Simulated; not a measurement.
Here is a crystal structure:

```yaml
crystal:
  lattice:
    - [3.59830, 0.00000, 0.00000]
    - [-1.79915, 3.11622, 0.00000]
    - [0.00000, 0.00000, 5.43906]
  atoms:
    - { symbol: Sn, position: [0.00000, 0.00000, 0.00000] }
    - { symbol: S, position: [0.66667, 0.33333, 0.26390] }
    - { symbol: S, position: [0.33333, 0.66667, 0.73610] }
```

> Say what kind of structure these coordinates give.

Formula: SnS2. Its lattice is primitive hexagonal, its space group P-3m1 (No. 164). Type of structure: cadmium iodide (CdI₂, 1T) type. The cell comprises 1 formula unit: 1 Sn, 2 S. The Sn atoms are each bonded to six S in an octahedral arrangement at 2.53 Å. Each S atom is coordinated by three Sn in a trigonal pyramidal arrangement at 2.53 Å. The contacts within bonding distance build SnS2 layers parallel to (001).

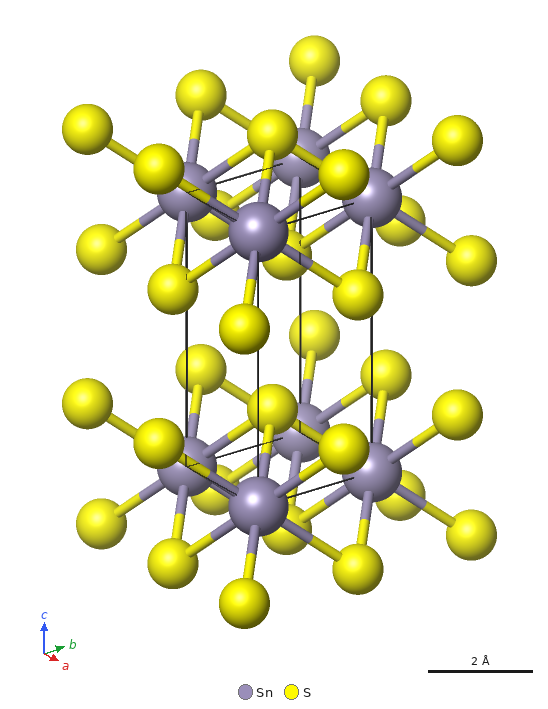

A ball-and-stick picture of a crystal structure, seen slightly off an axis. One conventional unit cell is outlined, and atoms on its boundary appear in each equivalent place. Periodic images bonded to atoms of the box are shown as well. Colours: tin purple, sulfur yellow.

The structure was taken from a measured structure from the Crystallography Open Database. The cell was then strained or its atoms displaced on purpose. The program was used for an electronic-structure calculation on it.

At this level of theory the run's own cell isn't at rest (compressed, at 5 GPa), so its distances can differ from those at equilibrium, the more so the softer the solid.

The run behind this (3 atoms in its input) needed 16 s of wall time on one thread of Intel Xeon Platinum 8488C (Sapphire Rapids), with a peak memory of 0.62 GiB. The command was `dft run input.yaml --threads 1 --pin off --max-ram 4096MiB --backend cpu --events-out ev --progress --plain --runs-dir out`. The host was shared, and the program was a development build.
